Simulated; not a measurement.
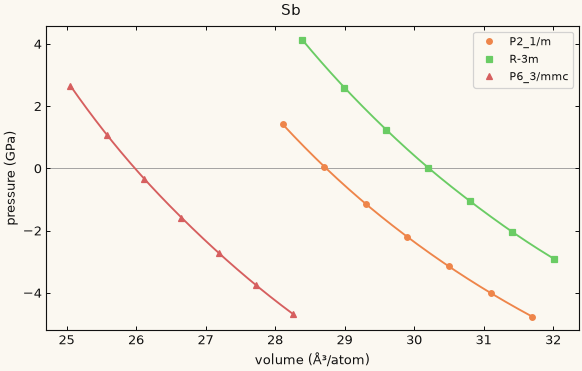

The plot gives the computed pressure against volume, with one curve for each structure, for Sb.

Calculation: all-electron LAPW DFT, no spin polarisation; energies at scaled volumes of the given cell, shape and fractions fixed, counted from the fit's minimum, third-order Birch-Murnaghan fit. Level: PBEsol.

occupations Fermi–Dirac; smearing width 0.05 eV; potentials all electron LAPW, scalar relativistic.

Settings that differ: P2_1/m: k mesh 9×6×6; R-3m: k mesh 8×8×8; P6_3/mmc: k mesh 9×9×5.

> Order the curves by fitted equilibrium volume, smallest first.

P6_3/mmc 25.989, P2_1/m 28.738, R-3m 30.218 Å³/atom.

> Order the curves by fitted bulk modulus, smallest first.

R-3m 57.4, P2_1/m 60.7, P6_3/mmc 66.3 GPa.

> For P2_1/m: what does the pressure do across the range?

It falls from 1.42 GPa at volume 28.11 Å³/atom to −4.76 GPa at 31.70 Å³/atom, and changes sign near 28.74 Å³/atom.

> For R-3m: read off the course of the pressure.

It falls from 4.13 GPa at volume 28.39 Å³/atom to −2.91 GPa at 32.02 Å³/atom, and changes sign near 30.22 Å³/atom.

> For P6_3/mmc: what does the pressure do across the range?

It falls from 2.66 GPa at volume 25.05 Å³/atom to −4.67 GPa at 28.25 Å³/atom, and changes sign near 25.99 Å³/atom.

Caveats: the atomic fractions, and in a volume scan the shape, are frozen while scaling, which makes layered, chain and framework solids too stiff.

Run times: 3 timed runs behind this (PBEsol equation of state; inputs of 2 atoms) took 57 s to 3.4 min of wall time each, on one thread of Arm Neoverse V2. The hosts were shared, and the program was a development build.
